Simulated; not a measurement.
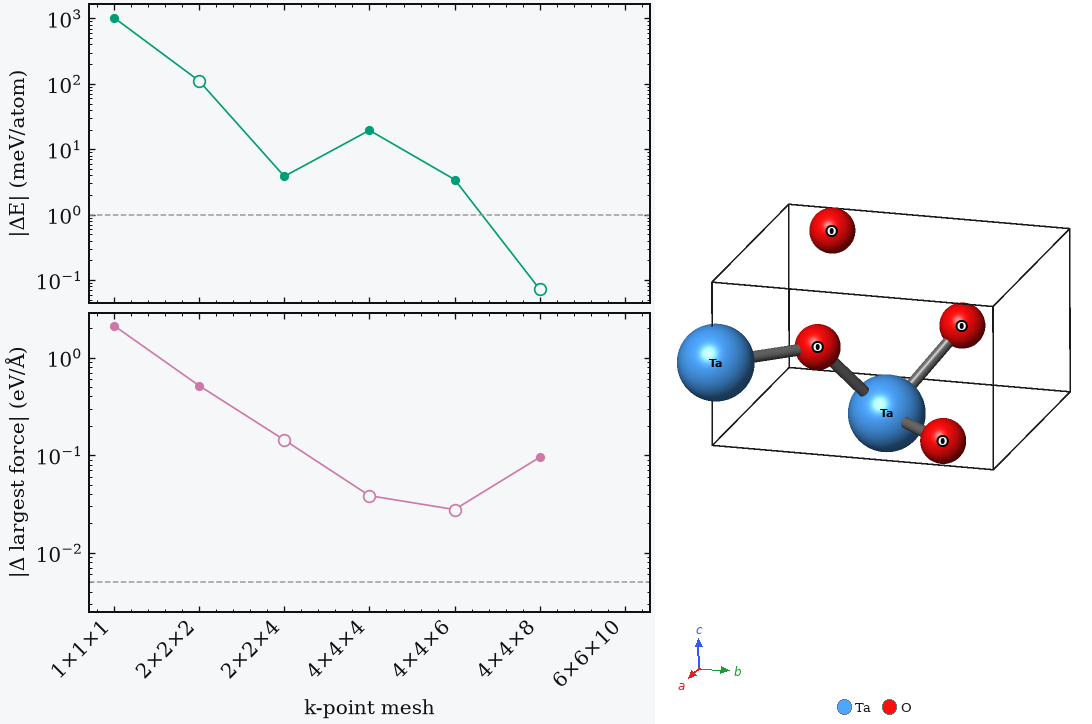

Beside the plot: the structure.

Convergence test: the k-point mesh is varied and all else is held.
- system: TaO₂ (P1, 6 atoms in the cell)
- method: unnamed code, DFT PBE, scalar-relativistic, plane waves, PAW; cutoff 420 eV, Gaussian smearing of 0.1 eV
ΔE is the free energy less its value at the densest setting, 6×6×10.
Dashed lines or grey bands mark the tolerance: 1 meV/atom and 0.005 eV/Å.
On logarithmic panels, open markers lie below the reference value and filled ones above.
The atoms sit off their equilibrium sites.

Q: What is enough for the free energy to 1 meV/atom?

A: The free energy is within 1 meV/atom of the densest setting's value from 4×4×8 on. It is off by 1000 meV/atom at 1×1×1, 3.9 meV/atom at 2×2×4 and 3.4 meV/atom at 4×4×6. The system is metallic at this level, and the Fermi surface makes the k-point sum converge slowly and unevenly.

Q: How does the largest force behave (tolerance 0.005 eV/Å)?

A: The largest force at the last setting but one, 4×4×8, is still more than 0.005 eV/Å from the densest setting's value, so the scan doesn't show it converged. It is off by 2.1 eV/Å at 1×1×1, 0.038 eV/Å at 4×4×4 and 0.095 eV/Å at 4×4×8.

Run times: 7 timed runs behind this (PBE single point; inputs of 6 atoms) needed 2.2 to 53 s of wall time each (median 14 s), on one thread of Intel Xeon at 2.5 GHz (Skylake/Cascade Lake). Launch command: `dft run input.yaml --threads 1 --pin off --max-ram 2560MiB --backend cpu --events-out ev --progress --plain --runs-dir out`. The hosts were shared, and the program was a development build.
